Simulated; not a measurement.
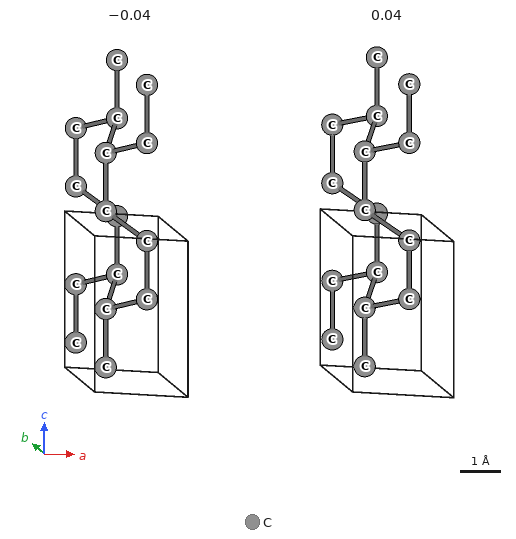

Crystalline C (set up in P6_3/mmc), held at several strains, with the atoms relaxed (per unit of the tabulated number the cell is strained by 1.0 along [1 2 0], 1.0 along a). The picture shows the first and the last member. Style: ball-and-stick. Shown: the cell of the calculation, repeated 1 × 2 × 2 with one cell outlined, slightly off an axis.

Computed with an electronic-structure code: PBE, built-in PAW. Settings: plane-wave cutoff 420 eV; k-point mesh 10 × 10 × 6; occupations fermi-dirac; smearing width 0.05 eV; no spin polarisation; atoms relaxed in a fixed cell; force threshold 0.01 eV/Å.

```tsv
strain	energy (meV/atom)
−0.04	64.48
−0.02	?
−0.01	0.91
0	0.00
0.01	7.97
0.02	24.24
0.04	79.28
```

Question: One row is withheld. What does the calculation give there?

Answer: A parabola through three neighbouring rows (−0.04, −0.01, 0) gives, with Lagrange weights, (0.1667)(64.48) + (1.3333)(0.91) + (−0.5000)(0.00) = 11.96 meV/atom. The calculation gives 11.49 meV/atom. The estimate is 0.47 meV/atom too high. From the first member to the last: C–C 1.492 → 1.600 Å, C–C 1.537 → 1.544 Å.

The whole series:

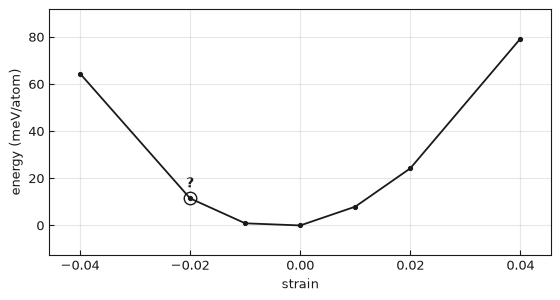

Whether another phase lies lower wasn't checked.

Cost: 7 timed runs behind this (PBE relaxation; inputs of 4 atoms) took 0.85 to 1.6 s of wall time each (median 1.2 s), on 2 threads of Arm Neoverse V2. Launch command: `dft run input.yaml --threads 2 --pin off --max-ram 5632MiB --backend cpu --events-out ev --progress --plain --runs-dir out`. The hosts were shared, and the program was a development build.
